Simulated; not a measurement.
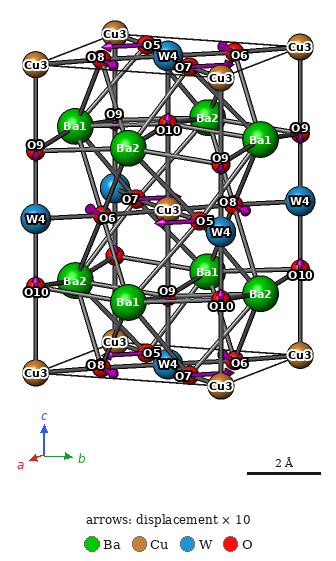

This is a relaxation of solid Ba₂CuWO₆ (set up in I4/m). The starting structure is drawn; purple arrows show the displacements (the part carried along by the change of the cell is left out), magnified 10 times.

Style: ball-and-stick. Shown: the conventional cell (2 times the calculation's cell), slightly off an axis. Lengths and directions refer to the drawn axes.

The start goes back to a measured structure.

All numbers below come from DFT, PAW plane waves, PBE. Set-up: plane-wave cutoff 420 eV; k-point mesh 4 × 4 × 4; occupations fermi dirac; smearing width 0.1 eV; no spin polarisation; cell and atoms relaxed; at most 40 steps.

> Describe the change and its energy.

Over 9 accepted moves (12 points after the start) the energy falls by 19.2 meV per atom. The largest force component goes from 0.93 to 0.0068 eV/Å. Pressure: 8.58 GPa at the start and 0.00 GPa at the end. The line search rejected the trial step at point 9 of the run, counted from 0. At 2 points the geometry stayed and the basis and grid were re-selected for the new cell (energy shift of 3.3 meV per atom at most each time). The largest moves relative to the cell, 0.13 Å, are those of O5, O6, O7 and O8. O6 goes along [−1 −1 0]. Ba and Cu and W stay in place. The drawn cell changes as follows: a = b 5.531 → 5.584 Å (+1.0 %), c 8.584 → 8.910 Å (+3.8 %); the volume changes by +5.8 %. Some distances before and after: Ba1–O5 2.816 → 2.975 Å, Cu3–O10 2.404 → 2.527 Å, Ba1–W4 3.500 → 3.572 Å, W4–O10 1.889 → 1.928 Å. Among the angles between lasting bonds that change: Cu3–O8–W4 172.2° → 179.8°, Ba1–O8–Ba2 91.6° → 96.8°, Ba1–O8–Ba1 175.8° → 178.8°. The space group (tolerance 0.01 Å) goes from I4/m (No. 87) to I4/mmm (No. 139). Cost: 66 s on 2 threads of Arm Neoverse V1, on a shared host, peak memory 0.53 GiB.

Limits of the set-up: an odd number of electrons was run without spin polarisation, which fails if the electron would localise.
